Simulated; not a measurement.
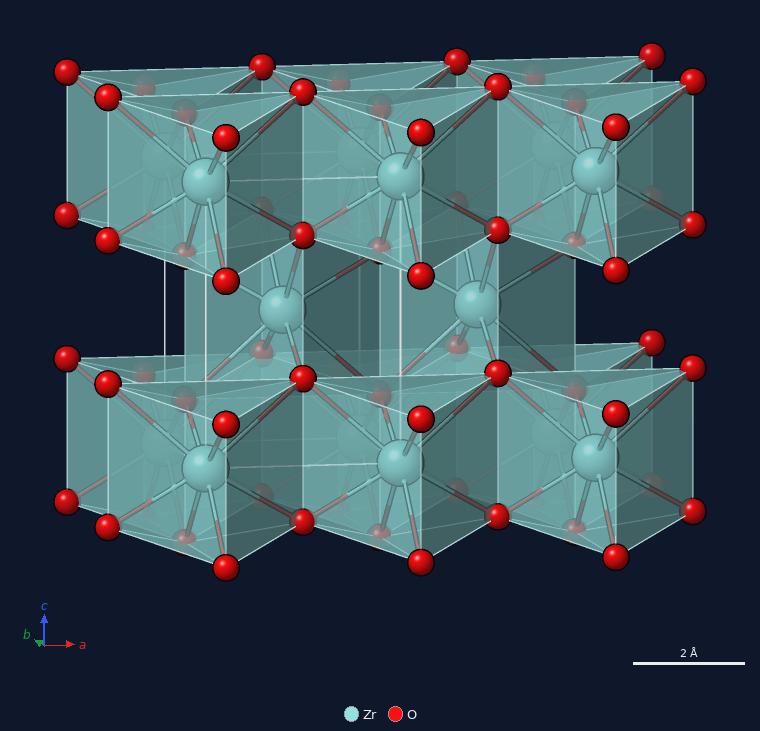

Figure 1. The structure (polyhedral view of the cell of the calculation, repeated 2 × 1 × 1, seen slightly off an axis; polyhedra are completed across the faces of the cell). An atom can appear more than once, as a periodic image.

## Single-point calculation of ZrO₂

The run: single-point calculation of ZrO₂ (P4₂/nmc, 6 atoms in the cell). Method and program: DFT, r2SCAN, plane waves, PAW.

The structure derives from an entry of the Crystallography Open Database.

The input
```yaml
crystal:
  lattice:
    - [3.60145618581, 0.0, 0.0]
    - [0.0, 3.60145618581, 0.0]
    - [0.0, 0.0, 5.22812852713]
  atoms:
    - { symbol: Zr, position: [0.0, 0.0, 0.0] }
    - { symbol: Zr, position: [0.5, 0.5, 0.5] }
    - { symbol: O, position: [0.0, 0.5, 0.196778370995] }
    - { symbol: O, position: [0.0, 0.5, 0.696778370995] }
    - { symbol: O, position: [0.5, 0.0, 0.303221629005] }
    - { symbol: O, position: [0.5, 0.0, 0.803221629005] }
kpoints:
  mp_grid: { grid: [6, 6, 4] }
scf:
  occupations: { method: fermi_dirac, width: 0.3 }
  n_extra_bands: 0
  max_iter: 80
hamiltonian:
  xc: r2scan
  pseudopotentials: { kind: paw }
output:
  forces: true
  stress: true
  eigenvalues: true
  eigenstates:
    nscf_kmesh: { grid: [8, 8, 6] }
    de_dk: true
    e_range: [-9, 14.60515515252]
  optics:
    e_range: [0, 20]
    de: 0.2
    sigma: 0.15
    bands: { spectra_wanted_up_to: 20 }
    nscf_kmesh: { grid: [8, 8, 6] }
checkpoint:
  write: ck
  write_wavefunctions: false
```

Hardware: 2 threads of Intel Xeon (Granite Rapids), 32 GiB of memory available, shared host.

Run as:
```bash
dft run input.yaml --threads 2 --pin off --max-ram 6144MiB --backend cpu --events-out ev --progress --plain --runs-dir out
```

Log
```
Error: inconsistent input (scf.n_extra_bands, scf.occupations.method): n_bands = 24 leaves no empty band above the 24 bands per channel that the deck's 48 electrons occupy, and the occupations search for the Fermi level (a smearing at a finite width, or tetrahedra): a level found among occupied bands alone can fill a metal as an insulator; raise scf.n_extra_bands until at least 25 bands are solved (omitted, it auto-derives to 33) (see scf.n_extra_bands in the input reference)
```

What the run reported

- outcome: refused by the program
- space group (tolerance 0.01 Å): P4₂/nmc (137)

What went wrong

A setting was made wrong on purpose: too few bands (`scf.n_extra_bands` and `scf.occupations`). Smearing needs empty bands above the Fermi level. The program refused the input: “inconsistent input (scf.n_extra_bands, scf.occupations.method): n_bands = 24 leaves no empty band above the 24 bands per channel that the deck's 48 electrons occupy, and the occupations search for the Fermi level (a smearing at a finite width, or tetrahedra): a level found among occupied bands alone can fill a metal as an insulator …”

The run behind this (6 atoms in its input) lasted 0.09 s of wall time on 2 threads of Intel Xeon 6975P-C (Granite Rapids). The machine was shared, and the program was a development build.
